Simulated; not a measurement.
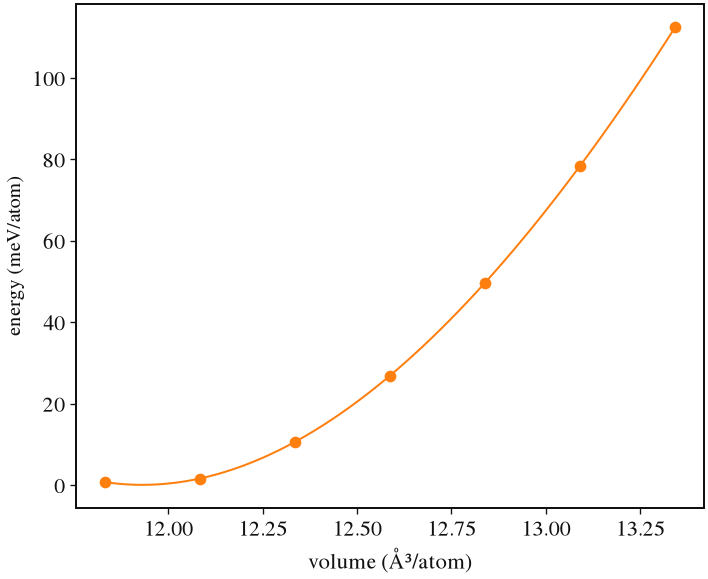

The picture above shows the energy against volume.

Calculation: all-electron LAPW DFT, no spin polarisation; energies at scaled volumes of the given cell, shape and fractions fixed, counted from the fit's minimum, third-order Birch-Murnaghan fit. Level: LDA.

For which of these solids was it computed?
A. In₂Au, Fm-3m (No. 225)
B. TaSeS, P3m1 (No. 156)
C. HfC, P6_3/mmc (No. 194)

Answer. C, HfC: energy from 1 meV/atom to 112 meV/atom, V0 11.93 Å³/atom, B0 261 GPa. The others give: In₂Au, energy from 0.42 meV/atom to 22.51 meV/atom, V0 22.65 Å³/atom, B0 70.3 GPa; TaSeS, energy from 0 meV/atom to 106 meV/atom, V0 20.48 Å³/atom, B0 127 GPa.

For HfC, limits of the calculation: the atomic fractions, and in a volume scan the shape, are frozen while scaling, which makes layered, chain and framework solids too stiff.

For In₂Au, limits of the calculation: spin-orbit coupling left out, heavy elements.

For TaSeS, limits of the calculation: the fit and the printed pressures may not fully agree, or the minimum may lie near the end of the range; the atomic fractions, and in a volume scan the shape, are frozen while scaling, which makes layered, chain and framework solids too stiff.

Time and hardware: 3 timed runs behind this (LDA equation of state; inputs of 3 to 4 atoms) took 50 s to 2.6 min of wall time each, on 2 threads of AMD EPYC 7R13 (Zen 3) or Arm Neoverse V2. The hosts were shared, and the program was a development build.
